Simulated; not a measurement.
# Calculations on ScH$_{2}$

### Vibrations

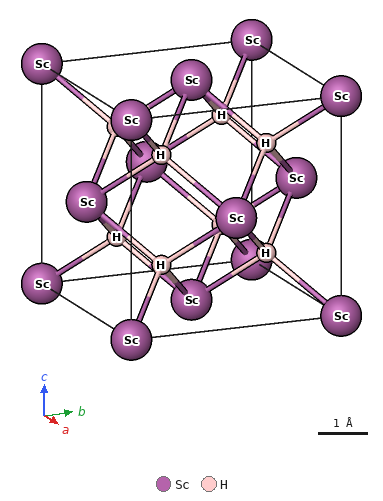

Phonons of a crystal of ScH2, space group Fm-3m (No. 225), at the zone centre. Style: ball-and-stick. Shown: the conventional cell (4 times the calculation's cell), slightly off an axis. Lengths and directions refer to the drawn axes.

Level of theory: DFT LDA, scalar-relativistic, plane waves, PAW. Settings: plane-wave cutoff 420 eV; k-point mesh 16 × 16 × 16; occupations fermi dirac; smearing width 0.15 eV; no spin polarisation.

The frequencies depend somewhat on the k-mesh and the smearing.

> List the optical modes.

The calculation's cell holds 3 atoms, so there are 6 optical modes, in 2 levels. The optical modes span T₁u + T₂g. No level is unstable.

| level | symmetry | frequency (cm⁻¹) | activity |
| --- | --- | --- | --- |
| 1 | T₁u | 1048 | infrared-active |
| 2 | T₂g | 1228 | Raman-active |

In this calculation the crystal has no gap, so free carriers would screen its infrared response.

The modes drawn as arrows (one member of each degenerate set):

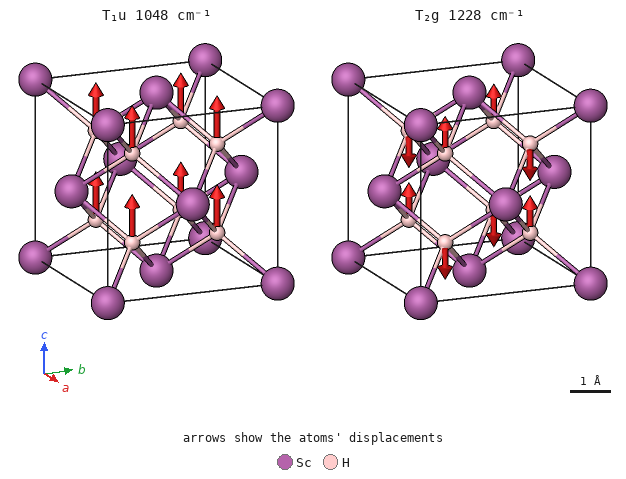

### Softest mode

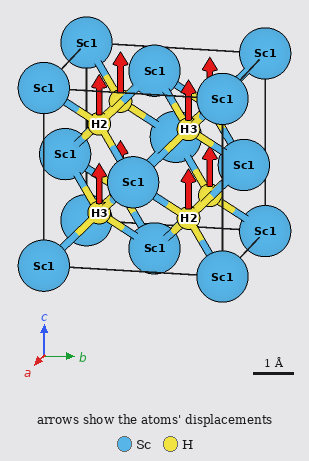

The lowest optical mode of solid ScH2 at 0.98 times its rest volume, space group Fm-3m (No. 225), at the zone centre. Displacements are drawn as red arrows; their common scale and sign are arbitrary. A ball-and-stick model of the conventional cell (4 times the calculation's cell), seen slightly off an axis. Lengths and directions refer to the drawn axes.

The calculation used an electronic-structure code, DFT LDA, scalar-relativistic, plane waves, PAW. Settings: plane-wave cutoff 420 eV; k-point mesh 16 × 16 × 16; occupations fermi dirac; smearing width 0.15 eV; no spin polarisation.

The frequencies depend somewhat on the k-mesh and the smearing.

**Is the structure stable against all modes at this point?**

Yes: this softest mode has a real frequency, and so have all others here. That speaks for this wave vector alone: the rest of the zone isn't judged here. This is the T₁u mode (triply degenerate; one member of the set is drawn) at 1077 cm⁻¹, the lowest optical level, infrared-active by symmetry. The Sc atoms hardly move; the H sublattice moves as a whole against them, along c; the kinetic energy is shared as H 96 %, Sc 4 %. In this calculation the crystal has no gap, so free carriers would screen its infrared response.

### Softest mode

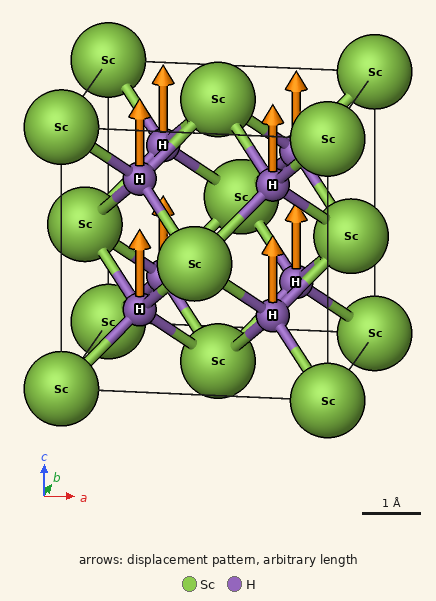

The lowest optical mode of solid ScH2 at 1.02 times its rest volume, space group Fm-3m (No. 225), at the zone centre. The orange arrows are the displacements of the atoms (eigenvector over the root of the mass), of arbitrary overall length and sign. Style: ball-and-stick. Shown: the conventional cell (4 times the calculation's cell), slightly off an axis. Lengths and directions refer to the drawn axes.

The calculation used DFT LDA, scalar-relativistic, plane waves, PAW.

Input file:
```yaml
crystal:
  lattice:
    - [0.0, 2.3582572674, 2.3582572674]
    - [2.3582572674, 0.0, 2.3582572674]
    - [2.3582572674, 2.3582572674, 0.0]
  atoms:
    - { symbol: Sc, position: [0.0, 0.0, 0.0] }
    - { symbol: H, position: [0.25, 0.25, 0.25] }
    - { symbol: H, position: [0.75, 0.75, 0.75] }
basis:
  ecutwfc: 420
kpoints:
  mp_grid: { grid: [16, 16, 16] }
hamiltonian:
  xc: lda
scf:
  occupations: { method: fermi_dirac, width: 0.15 }
output:
  eigenvalues: true
phonons:
  method: dfpt
  eigenvectors: true
```

The frequencies depend somewhat on the k-mesh and the smearing.

Is the structure stable against all modes at this point?

Answer. Yes: this softest mode has a real frequency, and so have all others here. That speaks for this wave vector alone: the rest of the zone isn't judged here. This is the T₁u mode (triply degenerate; one member of the set is drawn) at 1021 cm⁻¹, the lowest optical level, infrared-active by symmetry. The Sc atoms hardly move; the H sublattice moves as a whole against them, along c; the kinetic energy is shared as H 96 %, Sc 4 %. In this calculation the crystal has no gap, so free carriers would screen its infrared response.

Cost: 3 timed runs behind this (LDA phonon) needed 26 to 27 s of wall time each, on one thread (processor not recorded). The program was a development build.
